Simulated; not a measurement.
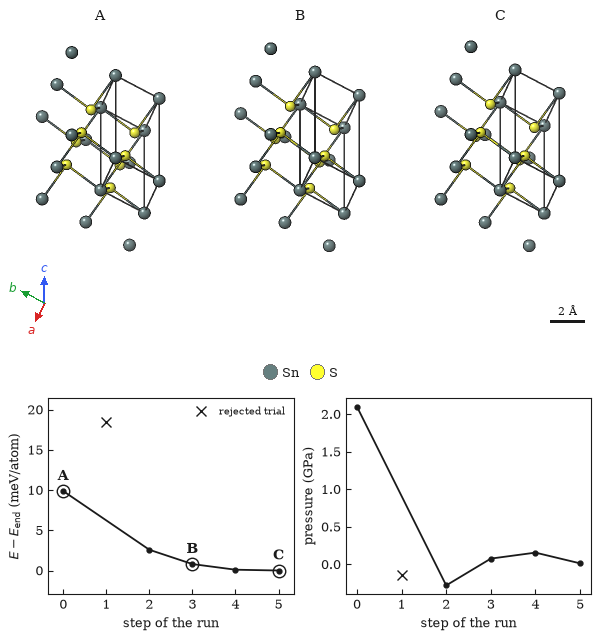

Frames of a relaxation of solid SnS2 (set up in P-3m1), marked on the history of the run. The picture is a ball-and-stick view of the cell of the calculation, repeated 2 × 2 × 1 with one cell outlined, seen from a free direction.

Computed with DFT r2SCAN, scalar-relativistic, plane waves, PAW; settings changed.

The input:
```yaml
crystal:
  lattice:
    - [3.639, 0.0, 0.0]
    - [-1.8195, 3.1514664444, 0.0]
    - [0.0, 0.0, 5.868]
  atoms:
    - { symbol: Sn, position: [0.0, 0.0, 0.0] }
    - { symbol: S, position: [0.3333333333, 0.6666666667, 0.25] }
    - { symbol: S, position: [0.6666666667, 0.3333333333, 0.75] }
basis:
  ecutwfc: 500
kpoints:
  mp_grid: { grid: [6, 6, 4] }
hamiltonian:
  xc: r2scan
scf:
  occupations: { method: gaussian, width: 0.02 }
  mixing: { algorithm: anderson, beta: 0.001, ndim: 1 }
  max_iter: 75
output:
  forces: true
  eigenvalues: true
  stress: true
relax:
  adjacent_minimum: "off"
  f_tol: 0.02
  max_steps: 70
  cell: { stress_tol: 0.1 }
```

Run as
```bash
dft run input.yaml --threads 2 --pin off --max-ram 5120MiB --backend cpu --events-out ev --progress --plain --runs-dir out
```

Describe the path.

The run was cut off at its time limit before the program reported convergence, but its last step already meets the force threshold: the largest component is 0.0011 eV/Å against 0.02 eV/Å. The pressure is within 0.01 GPa of its target. The input was poor on purpose: mixing far too weak. The energy falls by 9.9 meV per atom in 4 accepted moves (5 points after the start). The largest force component goes from 0.023 to 0.0011 eV/Å. Pressure: 2.10 GPa at the start and 0.01 GPa at the end. The line search rejected the trial step at point 1 of the run, counted from 0. The largest moves relative to the cell, 0.10 Å, are those of S2 and S3. S3 goes along +c. Sn stays in place. The volume changes by +8.5 %, with a = b 3.639 → 3.675 Å (+1.0 %), c 5.868 → 6.245 Å (+6.4 %). Near-neighbour distances that change, for instance: Sn1–S2 2.562 → 2.576 Å. The space group stays P-3m1 (No. 164). The run took 82 s on 2 threads of Arm Neoverse V2 (shared host), peak memory 0.49 GiB. From step 0 to 3: S atoms move most (0.07 Å), volume +6.4 %, energy −9.1 meV per atom. From step 3 to 5: S atoms move most (0.03 Å), volume +2.0 %, energy −0.8 meV per atom.
